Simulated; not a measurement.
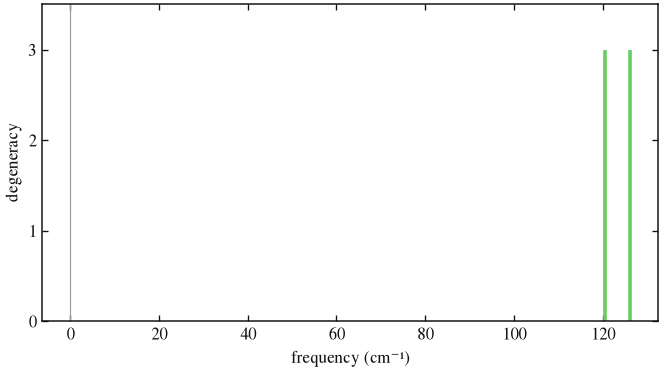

The picture above shows the zone-centre optical phonon frequencies (the three acoustic modes are left out) for In₂Au, space group Fm-3m (No. 225).

Starting cell:
```yaml
crystal:
  lattice:
    - [0.00000, 3.23417, 3.23417]
    - [3.23417, 0.00000, 3.23417]
    - [3.23417, 3.23417, 0.00000]
  atoms:
    - { symbol: In, position: [0.25000, 0.25000, 0.25000] }
    - { symbol: In, position: [0.75000, 0.75000, 0.75000] }
    - { symbol: Au, position: [0.00000, 0.00000, 0.00000] }
```

Computed with an electronic-structure code: harmonic phonon frequencies at the zone centre with atoms at rest in the given cell, without the long-range term of polar modes, the three translations left out, imaginary frequencies are negative; plane waves with PAW datasets, Γ-centred k mesh. Level: LDA, no spin polarisation.

```csv
setting,value
wave cutoff,420 eV
k mesh,12×12×12
occupations,Fermi–Dirac
smearing width,0.15 eV
pressure,0 GPa
phonon method,linear response
```

This calculation gives: highest mode 126.2 cm⁻¹ and lowest optical mode 120.4 cm⁻¹.

Now the cell is compressed by 6.2 % in volume, to 21.16 Å³/atom, with shape and atoms relaxed (pressure 6 GPa against 0). How do these quantities change?

The highest mode rises from 126.2 to 147.2 cm⁻¹ (+17 %) and the lowest optical mode rises from 120.4 to 137.6 cm⁻¹ (+14 %). The shift of the highest mode amounts to a Grüneisen parameter of 2.41.

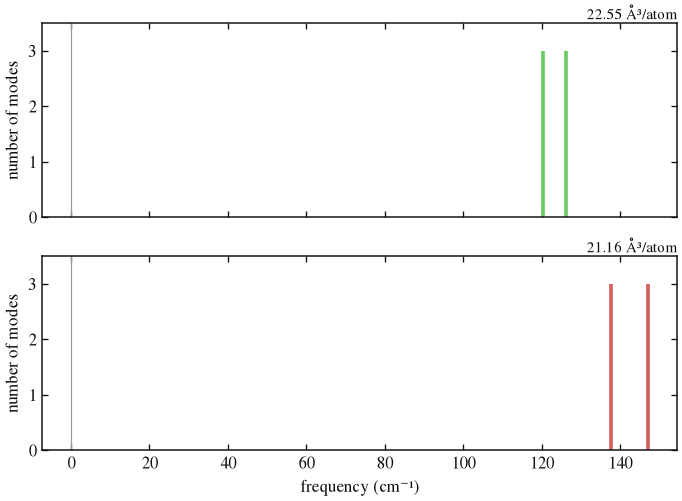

The two results together.

For both, limits of the calculation: metal sensitive to the k mesh.

Cost: of two timed runs behind this (LDA phonon), the shorter took 72 s of wall time and the longer 74 s, on one thread of Arm Neoverse V2. Launch command: `dft run input.yaml --threads 1 --pin off --max-ram 3072MiB --backend cpu --events-out ev --progress --plain --runs-dir out`. The hosts were shared, so the times are rough. The program was a development build.
